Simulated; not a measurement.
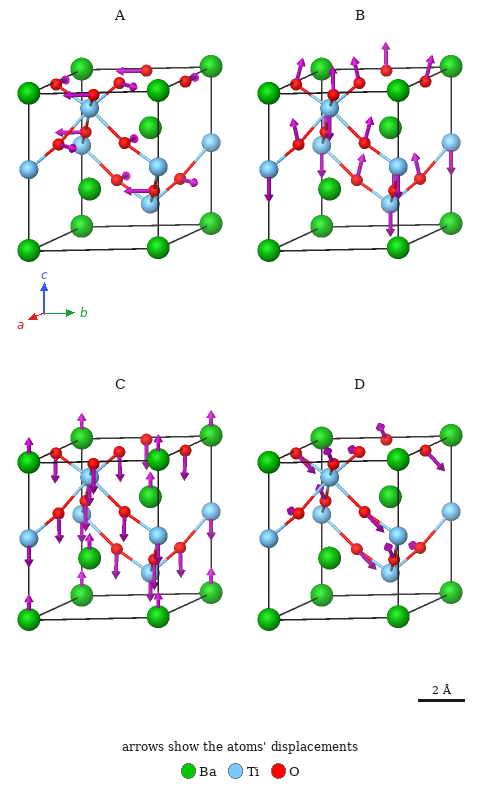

Four optical modes of crystalline BaTiO3 at the zone centre, in no order (one member of each degenerate set). The purple arrows are the displacements of the atoms (eigenvector over the root of the mass), of arbitrary overall length and sign. The picture is a ball-and-stick view of the conventional cell (3 times the calculation's cell), seen slightly off an axis. Lengths and directions refer to the drawn axes. Only the shorter bonds are drawn.

Method: DFT PBE, scalar-relativistic, plane waves, PAW. Set-up: plane-wave cutoff 420 eV; k-point mesh 6 × 6 × 6; occupations fixed; no spin polarisation.

Frequencies are those without the non-analytic (LO–TO) term.

Q: Rank the modes by frequency, softest first.

A: C (155 cm⁻¹), A (265 cm⁻¹), B (312 cm⁻¹), D (462 cm⁻¹). C, A₁: The O and Ti sublattices move against the Ba sublattice, along c; the kinetic energy is shared as Ba 41 %, O 35 %, Ti 24 %. A, A₂: The Ba and Ti atoms stay at rest; atoms of one kind move against one another, with no net shift of their sublattice. B, A₁: The Ba atoms hardly move; the kinetic energy is shared as Ti 54 %, O 46 %. D, E: The Ba and Ti atoms hardly move; atoms of one kind move against one another, with no net shift of their sublattice; it stretches the shortest O–Ti bonds (1.87 Å).

Run time: the PBE phonon run behind this took 10 min of wall time on one thread of Intel Xeon Platinum 8375C (Ice Lake), with a peak memory of 1.2 GiB. Launch command: `dft run input.yaml --threads 1 --pin off --max-ram 2560MiB --backend cpu --events-out ev --progress --plain --runs-dir out`. The host was shared, so the time is rough. The program was a development build.
